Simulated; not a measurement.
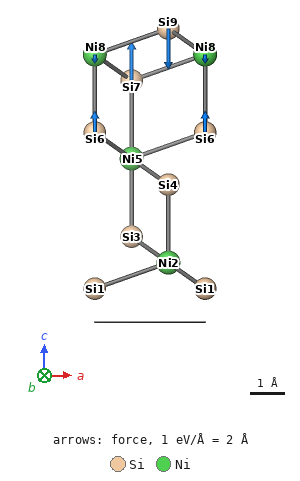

Starting geometry of a slab of composition Si$_{2}$Ni (cut from the Fm-3m phase) with the computed forces as blue arrows. Style: ball-and-stick. Shown: the 1 × 2 repeat of the cell, outlined in the plane, without the vacuum, along the b axis.

Case: clean slab, lower half held. The slab is the (1 1 1) face of Si2Ni. 4 atoms are held fixed.

All numbers below come from DFT PBEsol, scalar-relativistic, plane waves, PAW.

Input
```yaml
crystal:
  lattice:
    - [3.8123023566, 0.0, 0.0]
    - [-1.9061511783, 3.3015506877, 0.0]
    - [0.0, 0.0, 24.781829599]
  atoms:
    - { symbol: Si, position: [0.0, 0.0, 0.3429932389] }
    - { symbol: Ni, position: [0.6666666667, 0.3333333333, 0.3743945911] }
    - { symbol: Si, position: [0.3333333333, 0.6666666667, 0.4057959433] }
    - { symbol: Si, position: [0.6666666667, 0.3333333333, 0.4685986478] }
    - { symbol: Ni, position: [0.3333333333, 0.6666666667, 0.5] }
    - { symbol: Si, position: [0.0, 0.0, 0.5314013522] }
    - { symbol: Si, position: [0.3333333333, 0.6666666667, 0.5942040567] }
    - { symbol: Ni, position: [0.0, 0.0, 0.6256054089] }
    - { symbol: Si, position: [0.6666666667, 0.3333333333, 0.6570067611] }
basis:
  ecutwfc: 420
kpoints:
  mp_grid: { grid: [9, 9, 1] }
hamiltonian:
  xc: pbesol
scf:
  occupations: { method: gaussian, width: 0.1 }
output:
  forces: true
  eigenvalues: true
  write_density: true
  write_potential: true
  elf: true
  volumetric_format: npy
relax:
  adjacent_minimum: "off"
  f_tol: 0.03
  max_steps: 70
  constraints: [{ sites: [0, 1, 2, 3] }]
efield:
  axis: 3
  dipole_correction: true
  ramp_width: 0.04
```

Run as
```bash
dft run input.yaml --threads 2 --pin off --max-ram 5120MiB --backend cpu --events-out ev --progress --plain --runs-dir out
```

What follows when this structure is relaxed?

It isn't relaxed: the largest force vector, on Si9, is 0.62 eV/Å. The final displacements follow the starting forces only in part (cosine between the two patterns 0.83). Si9 moves most: 0.12 Å along the normal (−c). Largest moves by element: Si 0.12 Å, Ni 0.03 Å. The cell doesn't change. Some distances before and after: Si6–Ni8 2.335 → 2.293 Å, Ni8–Si9 2.335 → 2.305 Å, Si7–Ni8 2.335 → 2.316 Å, Ni5–Si7 2.335 → 2.352 Å. Bond angles that change, for instance: Ni8–Si9–Ni8 109.5° → 111.6°. The energy falls by 50.9 meV per cell of the calculation in 2 accepted moves (3 points after the start). The largest force component left free by the constraints goes from 0.62 to 0.024 eV/Å. 1 step only repeated the SCF at the same geometry. Cost: 45 s on 2 threads of Intel(R) Xeon(R) Platinum 8259CL CPU @ 2.50GHz (Skylake/Cascade Lake), on a shared host, peak memory 0.71 GiB.
